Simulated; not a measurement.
**Geometry relaxation, with input and output: SiC (part 3 of 3)**

Continued. System: SiC (slab, 24 atoms in the cell). Method: DFT PBE+D3(BJ), scalar-relativistic, plane waves, PAW, no spin polarisation; cutoff 420 eV, 3×3×1 k-mesh, Gaussian smearing of 0.05 eV. The structure derives from an entry of the Crystallography Open Database. The input holds or restrains some coordinates. It belongs to a series of runs on one base structure; here: clean slab, lower planes held.

Geometry of the input (Å; fractional positions):
```
6.1500  0.0000  0.0000
-3.0750  5.3261  0.0000
0.0000  0.0000  21.6491
C  0.5000  0.0000  0.3695
C  0.5000  0.5000  0.3695
C  0.0000  0.0000  0.3695
C  -0.0000  0.5000  0.3695
Si 0.1667  0.8333  0.3985
Si 0.1667  0.3333  0.3985
Si 0.6667  0.8333  0.3985
Si 0.6667  0.3333  0.3985
C  0.6667  0.8333  0.4855
C  0.6667  0.3333  0.4855
C  0.1667  0.8333  0.4855
C  0.1667  0.3333  0.4855
Si 0.3333  0.6667  0.5145
Si 0.3333  0.1667  0.5145
Si 0.8333  0.6667  0.5145
Si 0.8333  0.1667  0.5145
C  0.8333  0.6667  0.6015
C  0.8333  0.1667  0.6015
C  0.3333  0.6667  0.6015
C  0.3333  0.1667  0.6015
Si 0.5000  0.5000  0.6305
Si 0.5000  0.0000  0.6305
Si -0.0000  0.5000  0.6305
Si 0.0000  0.0000  0.6305
```

Output, continued:
```
  k-point 2: bands = ["-14.8570", "-14.8570", "-14.8570", "-13.5295", "-13.5295", "-13.5295", "-12.3477", "-11.7980", "-11.3233", "-11.3233", "-11.3233", "-9.5745", "-8.8199", "-8.2673", "-7.3695", "-7.3695", "-7.3695", "-7.3090", "-6.3944", "-6.3944", "-6.3944", "-6.2837", "-6.1556", "-5.4673", "-5.4673", "-5.4673", "-4.9184", "-4.4273", "-4.4273", "-4.4273", "-4.2693", "-4.2693", "-4.2693", "-3.6545", "-3.5678", "-3.5678", "-3.5678", "-3.0710", "-2.8751", "-2.8751", "-2.8751", "-1.6495", "-1.6495", "-1.6495", "-0.3008", "0.0638", "0.0638", "0.0638", "0.4950", "0.4950", "0.4950", "0.5862", "3.6548", "3.8811", "3.8811", "3.8811", "3.9910", "4.6993", "4.7099", "4.7099", "4.7099", "5.2250", "5.2250", "5.2250", "5.9742", "5.9742", "5.9742", "6.5791", "6.5791", "6.5791", "7.0189", "7.0450"]
--- Relaxed structure (5 steps of the walk, 5 accepted, 0 SCFs on fresh bases) ---
  F+E_penalty+E_count = -10635.46299682 eV   max|allowed force component| = 2.738e-2 eV/Å
  atoms:
    - { symbol: C, position: [0.5, 0.0, 0.36952977380000007] }
    - { symbol: C, position: [0.5, 0.5, 0.36952977380000007] }
    - { symbol: C, position: [0.0, 0.0, 0.36952977380000007] }
    - { symbol: C, position: [0.0, 0.5, 0.36952977380000007] }
    - { symbol: Si, position: [0.16666666666666663, 0.8333333333333335, 0.39852315740000005] }
    - { symbol: Si, position: [0.16666666666666666, 0.33333333333333337, 0.39852315740000005] }
    - { symbol: Si, position: [0.6666666666666666, 0.8333333333333335, 0.39852315740000005] }
    - { symbol: Si, position: [0.6666666666666665, 0.33333333333333337, 0.39852315740000005] }
    - { symbol: C, position: [0.6666666666666666, 0.8333333333333335, 0.48550330820000004] }
    - { symbol: C, position: [0.6666666666666665, 0.33333333333333337, 0.48550330820000004] }
    - { symbol: C, position: [0.16666666666666663, 0.8333333333333335, 0.48550330820000004] }
    - { symbol: C, position: [0.16666666666666666, 0.33333333333333337, 0.48550330820000004] }
    - { symbol: Si, position: [0.3333333333333334, 0.6666666666666667, 0.5123910020580631] }
    - { symbol: Si, position: [0.33333333333333337, 0.16666666666666669, 0.5123910020580631] }
    - { symbol: Si, position: [0.8333333333333336, 0.6666666666666667, 0.5123910020580631] }
    - { symbol: Si, position: [0.8333333333333336, 0.16666666666666669, 0.5123910020580631] }
    - { symbol: C, position: [0.8333333333333336, 0.6666666666666667, 0.6032666932947234] }
    - { symbol: C, position: [0.8333333333333336, 0.16666666666666669, 0.6032666932947234] }
    - { symbol: C, position: [0.3333333333333334, 0.6666666666666667, 0.6032666932947234] }
    - { symbol: C, position: [0.33333333333333337, 0.16666666666666669, 0.6032666932947234] }
    - { symbol: Si, position: [0.5, 0.5, 0.6271878384585473] }
    - { symbol: Si, position: [0.5, -6.853655753521967e-34, 0.6271878384585473] }
    - { symbol: Si, position: [0.0, 0.5, 0.6271878384585473] }
    - { symbol: Si, position: [-1.4812725061210438e-18, 4.235573387229428e-34, 0.6271878384585473] }
```

Trajectory as extended XYZ (Å, eV, eV/Å), 5 frames, from step=1 to step=5:
```
24
Lattice="6.1500 0.0000 0.0000 -3.0750 5.3261 0.0000 0.0000 0.0000 21.6491" Properties=species:S:1:pos:R:3:forces:R:3 step=1 energy=-10635.19820
C     3.0750    0.0000    8.0000    0.0000   0.0000   2.1744
C     1.5375    2.6630    8.0000    0.0000   0.0000   2.1744
C     0.0000    0.0000    8.0000    0.0000   0.0000   2.1744
C    -1.5375    2.6630    8.0000    0.0000   0.0000   2.1744
Si   -1.5375    4.4384    8.6277    0.0000   0.0000  -2.9842
Si    0.0000    1.7754    8.6277    0.0000   0.0000  -2.9842
Si    1.5375    4.4384    8.6277    0.0000   0.0000  -2.9842
Si    3.0750    1.7754    8.6277    0.0000   0.0000  -2.9842
C     1.5375    4.4384   10.5107    0.0000   0.0000   1.2143
C     3.0750    1.7754   10.5107    0.0000   0.0000   1.2143
C    -1.5375    4.4384   10.5107    0.0000   0.0000   1.2143
C     0.0000    1.7754   10.5107    0.0000   0.0000   1.2143
Si    0.0000    3.5507   11.1384    0.0000   0.0000  -1.0253
Si    1.5375    0.8877   11.1384    0.0000   0.0000  -1.0253
Si    3.0750    3.5507   11.1384    0.0000   0.0000  -1.0253
Si    4.6125    0.8877   11.1384    0.0000   0.0000  -1.0253
C     3.0750    3.5507   13.0215    0.0000   0.0000   1.2432
C     4.6125    0.8877   13.0215    0.0000   0.0000   1.2432
C     0.0000    3.5507   13.0215    0.0000   0.0000   1.2432
C     1.5375    0.8877   13.0215    0.0000   0.0000   1.2432
Si    1.5375    2.6630   13.6491    0.0000   0.0000  -0.6228
Si    3.0750    0.0000   13.6491    0.0000   0.0000  -0.6228
Si   -1.5375    2.6630   13.6491    0.0000   0.0000  -0.6228
Si    0.0000    0.0000   13.6491    0.0000   0.0000  -0.6228
24
Lattice="6.1500 0.0000 0.0000 -3.0750 5.3261 0.0000 0.0000 0.0000 21.6491" Properties=species:S:1:pos:R:3:forces:R:3 step=2 energy=-10635.33166
C     3.0750    0.0000    8.0000    0.0000   0.0000   2.1695
C     1.5375    2.6630    8.0000    0.0000   0.0000   2.1695
C     0.0000    0.0000    8.0000    0.0000   0.0000   2.1695
C    -1.5375    2.6630    8.0000    0.0000   0.0000   2.1695
Si   -1.5375    4.4384    8.6277    0.0000   0.0000  -3.0772
Si    0.0000    1.7754    8.6277    0.0000   0.0000  -3.0772
Si    1.5375    4.4384    8.6277    0.0000   0.0000  -3.0772
Si    3.0750    1.7754    8.6277    0.0000   0.0000  -3.0772
C     1.5375    4.4384   10.5107    0.0000   0.0000   1.0912
C     3.0750    1.7754   10.5107    0.0000   0.0000   1.0912
C    -1.5375    4.4384   10.5107    0.0000   0.0000   1.0912
C     0.0000    1.7754   10.5107    0.0000   0.0000   1.0912
Si    0.0000    3.5507   11.1192    0.0000   0.0000  -0.6794
Si    1.5375    0.8877   11.1192    0.0000   0.0000  -0.6794
Si    3.0750    3.5507   11.1192    0.0000   0.0000  -0.6794
Si    4.6125    0.8877   11.1192    0.0000   0.0000  -0.6794
C     3.0750    3.5507   13.0219    0.0000   0.0000   0.8931
C     4.6125    0.8877   13.0219    0.0000   0.0000   0.8931
C     0.0000    3.5507   13.0219    0.0000   0.0000   0.8931
C     1.5375    0.8877   13.0219    0.0000   0.0000   0.8931
Si    1.5375    2.6630   13.6165    0.0000   0.0000  -0.3971
Si    3.0750    0.0000   13.6165    0.0000   0.0000  -0.3971
Si   -1.5375    2.6630   13.6165    0.0000   0.0000  -0.3971
Si    0.0000    0.0000   13.6165    0.0000   0.0000  -0.3971
24
Lattice="6.1500 0.0000 0.0000 -3.0750 5.3261 0.0000 0.0000 0.0000 21.6491" Properties=species:S:1:pos:R:3:forces:R:3 step=3 energy=-10635.44083
C     3.0750    0.0000    8.0000    0.0000   0.0000   2.1752
C     1.5375    2.6630    8.0000    0.0000   0.0000   2.1752
C     0.0000    0.0000    8.0000    0.0000   0.0000   2.1752
C    -1.5375    2.6630    8.0000    0.0000   0.0000   2.1752
Si   -1.5375    4.4384    8.6277    0.0000   0.0000  -3.2290
Si    0.0000    1.7754    8.6277    0.0000   0.0000  -3.2290
Si    1.5375    4.4384    8.6277    0.0000   0.0000  -3.2290
Si    3.0750    1.7754    8.6277    0.0000   0.0000  -3.2290
C     1.5375    4.4384   10.5107    0.0000   0.0000   1.2793
C     3.0750    1.7754   10.5107    0.0000   0.0000   1.2793
C    -1.5375    4.4384   10.5107    0.0000   0.0000   1.2793
C     0.0000    1.7754   10.5107    0.0000   0.0000   1.2793
Si    0.0000    3.5507   11.1061    0.0000   0.0000   0.0349
Si    1.5375    0.8877   11.1061    0.0000   0.0000   0.0349
Si    3.0750    3.5507   11.1061    0.0000   0.0000   0.0349
Si    4.6125    0.8877   11.1061    0.0000   0.0000   0.0349
C     3.0750    3.5507   13.0914    0.0000   0.0000  -0.0706
C     4.6125    0.8877   13.0914    0.0000   0.0000  -0.0706
C     0.0000    3.5507   13.0914    0.0000   0.0000  -0.0706
C     1.5375    0.8877   13.0914    0.0000   0.0000  -0.0706
Si    1.5375    2.6630   13.6259    0.0000   0.0000  -0.1921
Si    3.0750    0.0000   13.6259    0.0000   0.0000  -0.1921
Si   -1.5375    2.6630   13.6259    0.0000   0.0000  -0.1921
Si    0.0000    0.0000   13.6259    0.0000   0.0000  -0.1921
24
Lattice="6.1500 0.0000 0.0000 -3.0750 5.3261 0.0000 0.0000 0.0000 21.6491" Properties=species:S:1:pos:R:3:forces:R:3 step=4 energy=-10635.46300
C     3.0750    0.0000    8.0000    0.0000   0.0000   2.1703
C     1.5375    2.6630    8.0000    0.0000   0.0000   2.1703
C     0.0000    0.0000    8.0000    0.0000   0.0000   2.1703
C    -1.5375    2.6630    8.0000    0.0000   0.0000   2.1703
Si   -1.5375    4.4384    8.6277    0.0000   0.0000  -3.2469
Si    0.0000    1.7754    8.6277    0.0000   0.0000  -3.2469
Si    1.5375    4.4384    8.6277    0.0000   0.0000  -3.2469
Si    3.0750    1.7754    8.6277    0.0000   0.0000  -3.2469
C     1.5375    4.4384   10.5107    0.0000   0.0000   1.0780
C     3.0750    1.7754   10.5107    0.0000   0.0000   1.0780
C    -1.5375    4.4384   10.5107    0.0000   0.0000   1.0780
C     0.0000    1.7754   10.5107    0.0000   0.0000   1.0780
Si    0.0000    3.5507   11.0928    0.0000   0.0000  -0.0120
Si    1.5375    0.8877   11.0928    0.0000   0.0000  -0.0120
Si    3.0750    3.5507   11.0928    0.0000   0.0000  -0.0120
Si    4.6125    0.8877   11.0928    0.0000   0.0000  -0.0120
C     3.0750    3.5507   13.0602    0.0000   0.0000   0.0274
C     4.6125    0.8877   13.0602    0.0000   0.0000   0.0274
C     0.0000    3.5507   13.0602    0.0000   0.0000   0.0274
C     1.5375    0.8877   13.0602    0.0000   0.0000   0.0274
Si    1.5375    2.6630   13.5781    0.0000   0.0000  -0.0168
Si    3.0750    0.0000   13.5781    0.0000   0.0000  -0.0168
Si   -1.5375    2.6630   13.5781    0.0000   0.0000  -0.0168
Si    0.0000    0.0000   13.5781    0.0000   0.0000  -0.0168
24
Lattice="6.1500 0.0000 0.0000 -3.0750 5.3261 0.0000 0.0000 0.0000 21.6491" Properties=species:S:1:pos:R:3:forces:R:3 step=5 energy=-10635.46300
C     3.0750    0.0000    8.0000    0.0000   0.0000   2.1703
C     1.5375    2.6630    8.0000    0.0000   0.0000   2.1703
C     0.0000    0.0000    8.0000    0.0000   0.0000   2.1703
C    -1.5375    2.6630    8.0000    0.0000   0.0000   2.1703
Si   -1.5375    4.4384    8.6277    0.0000   0.0000  -3.2469
Si    0.0000    1.7754    8.6277    0.0000   0.0000  -3.2469
Si    1.5375    4.4384    8.6277    0.0000   0.0000  -3.2469
Si    3.0750    1.7754    8.6277    0.0000   0.0000  -3.2469
C     1.5375    4.4384   10.5107    0.0000   0.0000   1.0780
C     3.0750    1.7754   10.5107    0.0000   0.0000   1.0780
C    -1.5375    4.4384   10.5107    0.0000   0.0000   1.0780
C     0.0000    1.7754   10.5107    0.0000   0.0000   1.0780
Si    0.0000    3.5507   11.0928    0.0000   0.0000  -0.0120
Si    1.5375    0.8877   11.0928    0.0000   0.0000  -0.0120
Si    3.0750    3.5507   11.0928    0.0000   0.0000  -0.0120
Si    4.6125    0.8877   11.0928    0.0000   0.0000  -0.0120
C     3.0750    3.5507   13.0602    0.0000   0.0000   0.0274
C     4.6125    0.8877   13.0602    0.0000   0.0000   0.0274
C     0.0000    3.5507   13.0602    0.0000   0.0000   0.0274
C     1.5375    0.8877   13.0602    0.0000   0.0000   0.0274
Si    1.5375    2.6630   13.5781    0.0000   0.0000  -0.0167
Si    3.0750    0.0000   13.5781    0.0000   0.0000  -0.0167
Si   -1.5375    2.6630   13.5781    0.0000   0.0000  -0.0167
Si    0.0000    0.0000   13.5781    0.0000   0.0000  -0.0167
```

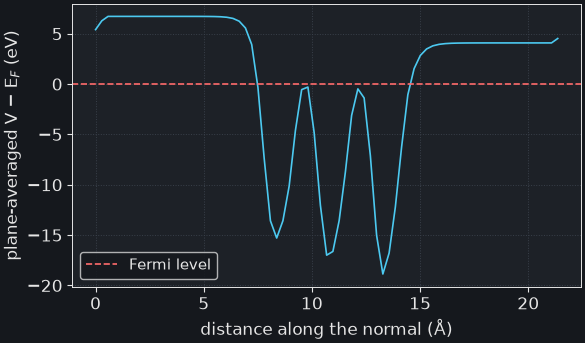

*Plane average of the electrostatic potential energy of an electron across the cell, from the Fermi level.*

The vacuum level lies 4.09 eV above the Fermi level on the upper side and 6.72 eV on the lower.

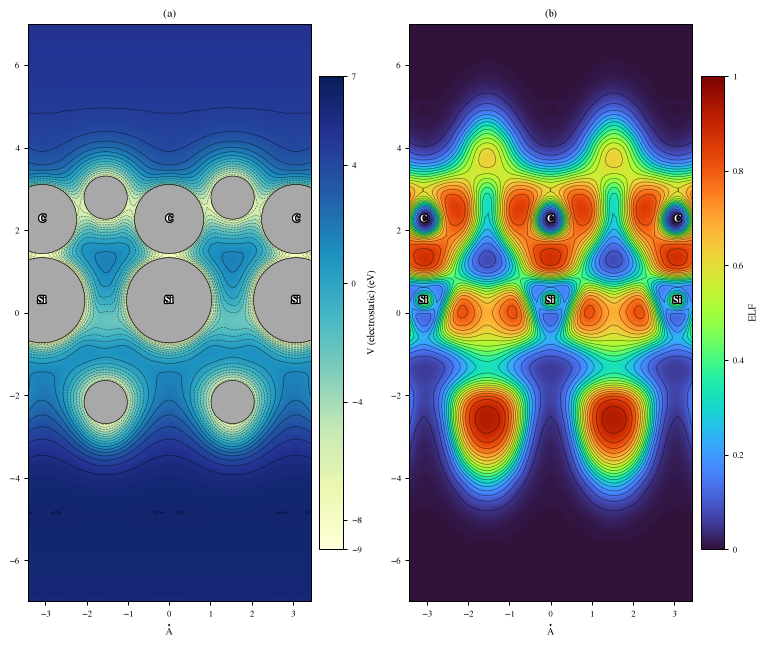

*(a) electrostatic potential energy of an electron; (b) electron localisation function on the (100) plane of the calculation cell, a cut from vacuum to vacuum. Grey discs, where drawn, cover atomic cores.*

The plane passes through Si and C nuclei. Si–C (1.97 Å): the ELF peaks at about 0.90 between the atoms, as expected for localised, shared-pair bonding. The fields are those of the smooth PAW valence density.

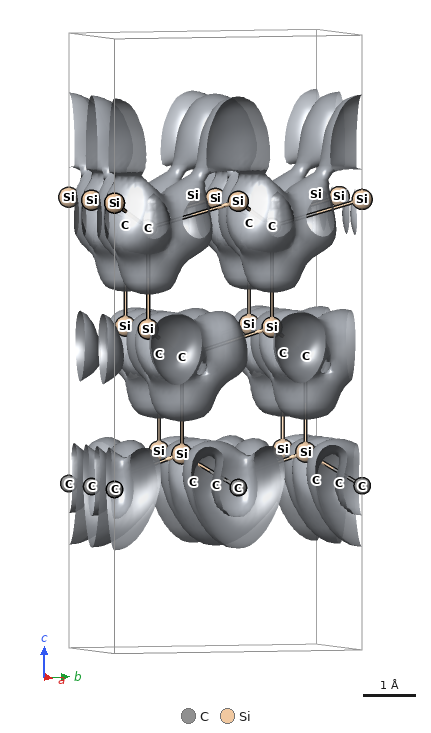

*Isosurface of the ELF at 0.7 (grey), seen at an oblique angle. Core shells and regions of very low density are left out. Sticks mark near contacts.*

Counts are for one cell; the picture repeats the cell along the surface. 

Summary:

- outcome: converged under the restraints of the input
- electrons treated: 96
- free energy: −10635.4630 eV
- work function, top face: 4.09 eV
- work function, bottom face: 6.72 eV
- Fermi energy: 0.119 eV
- gap on the k-point mesh: none (metallic)
- final volume: 709.12 Å³
- work function (upper face): 4.09 eV
- largest force (length of the vector) at the end, held atoms and coordinates included: 3.247 eV/Å
- wall time: 58 s (CPU time 1.9 min)
- peak memory: 0.94 GiB

Warnings of the run: the exchange-correlation potential is rough where the density is thin.
